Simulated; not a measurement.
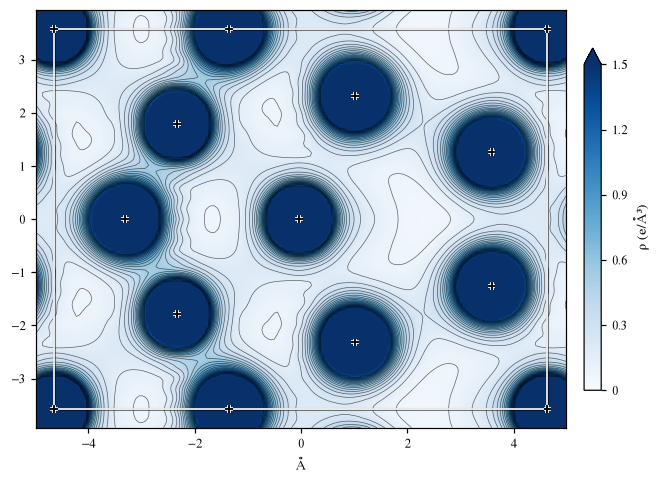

The valence pseudo-density on a plane through atoms (crosses mark nuclei in the plane).

Method: DFT PBEsol, scalar-relativistic, plane waves, PAW.

Candidates:
A. CuO, a = 3.98 Å, b = 4.31 Å, c = 5.16 Å, α = 90.00°, β = 90.00°, γ = 90.00°. Space group Cccm; a cell that goes back to a database of computed crystals (as listed there, or changed since), not necessarily the ambient phase; computed pressure about −6 GPa in this cell; computed without spin polarisation.
B. Ga2O3, a = 2.79 Å, b = 9.28 Å, c = 7.15 Å, α = 90.00°, β = 90.00°, γ = 90.00°. Space group Cmcm; a cell that goes back to a database of computed crystals (as listed there, or changed since), not necessarily the ambient phase.

Which candidate gave the map?

Answer. Candidate B: Ga2O3 on the (100) plane of the conventional cell, which holds Ga and O. Ga–O (2.04 Å): the density is about 0.55 e/Å³ at the midpoint.

Of two timed runs behind this (PBEsol single point; inputs of 4 to 10 atoms), the shorter took 17 s of wall time and the longer 19 s, on 1 to 2 threads of Arm Neoverse V1 or Arm Neoverse V2. The hosts were shared, so the times are rough. The program was a development build.
